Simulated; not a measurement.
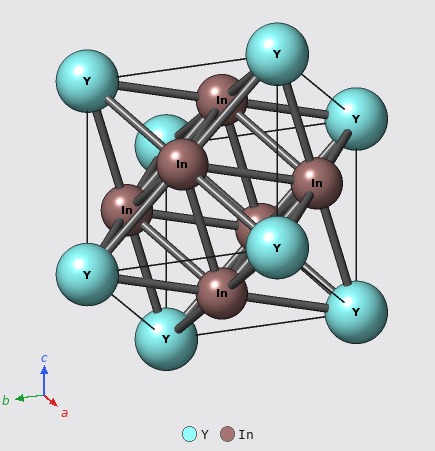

We look at a ball-and-stick model of the crystal from a general direction. The box is the conventional unit cell; atoms on or close to its faces, edges and corners are drawn wherever they repeat. Cell: a = 4.630 Å, b = 4.630 Å, c = 4.630 Å, α = 90.00°, β = 90.00°, γ = 90.00°.

- The compound is YIn3.
- It is primitive cubic, space group Pm-3m (No. 221).
- Among the common structure types it is Cu₃Au (L1₂) type.
- Atoms per cell: 4 (1 Y, 3 In).
- The neighbours of Y are twelve In in a cuboctahedral arrangement at about 3.3 Å. Each In atom has eight In and four Y in a cuboctahedral arrangement (about 3.3 Å to In, 3.3 Å to Y) around it.
- The bonds build a three-dimensional framework.

The initial geometry was a structure as deposited in the Crystallography Open Database. The cell was then strained or its atoms displaced on purpose. It went into a calculation with the program.

Cost: the run behind this (4 atoms in its input) took 17 s of wall time on one thread of Arm Neoverse V1, with a peak memory of 0.55 GiB. The host was shared, and the program was a development build.
